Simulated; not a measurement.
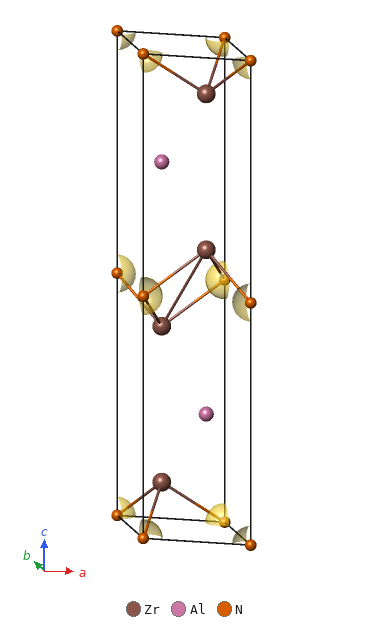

The picture shows: Zr$_{2}$AlN. Density of the Kohn–Sham states from −15.02 to −14.63 eV about the Fermi level (a separate group of bands (semicore or deep states)), scaled to one electron a cell: yellow surface at 0.15 1/Å³, in the conventional cell seen slightly off an axis.

Space group P6_3/mmc. The cell comes from a database of computed structures, not from a measurement.

Computed with an electronic-structure code, DFT PBE, scalar-relativistic, plane waves, PAW.

The plotted fields are those of the smooth pseudo-waves, so they aren't physical inside the PAW spheres.

Which atoms and orbitals make up these states?

Löwdin projections on the PAW files' atomic orbitals give N 2s (70 %), Zr 4d (15 %) and Zr 5s (10 %). In space (atomic cells sized by Bader volumes) the density divides as N about 85 %, Zr about 15 % and Al little. It nearly vanishes midway along the shortest Al–Zr contact. The group holds 4 electrons when full, in the cell of the calculation (8 atoms). Little of the density lies between the atoms' surroundings.

The run took 8.1 s on 2 threads of Arm Neoverse N1, on a shared host, peak memory 0.44 GiB.
